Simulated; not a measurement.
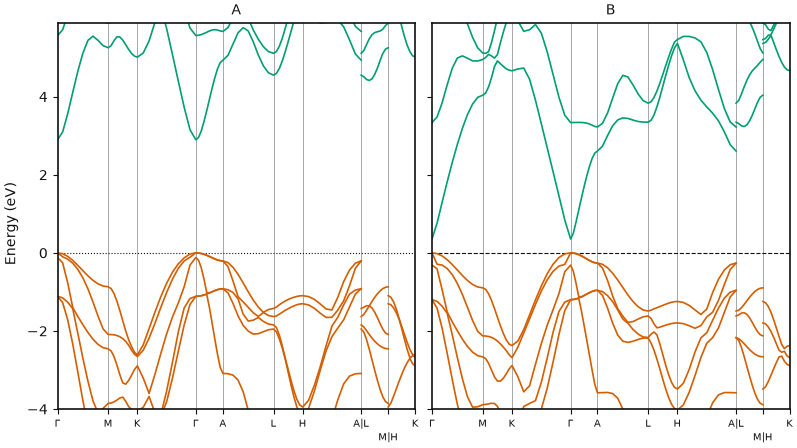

Band structures of two compounds with space group P3m1 and 4 atoms in the cell that differ in one element, each in its own cell. Zero is the valence-band top, or the Fermi level for a metal. Computed with an electronic-structure code: DFT, PBE, plane waves, PAW, no spin polarisation.

Which panel is which compound? They are AlGaN2 and InGaN2.

A is AlGaN2; B is InGaN2. Gaps along the path: AlGaN2 2.90 eV (direct), at 10.9 Å³ per atom; InGaN2 0.35 eV (direct), at 13.5 Å³ per atom. Going from Al to the heavier In narrows the gap by 2.54 eV.

Of two timed runs behind this (PBE band structure; inputs of 4 atoms), the shorter needed 5.5 s of wall time and the longer 8.7 s, on 2 threads of Arm Neoverse V2. The hosts were shared, and the program was a development build.
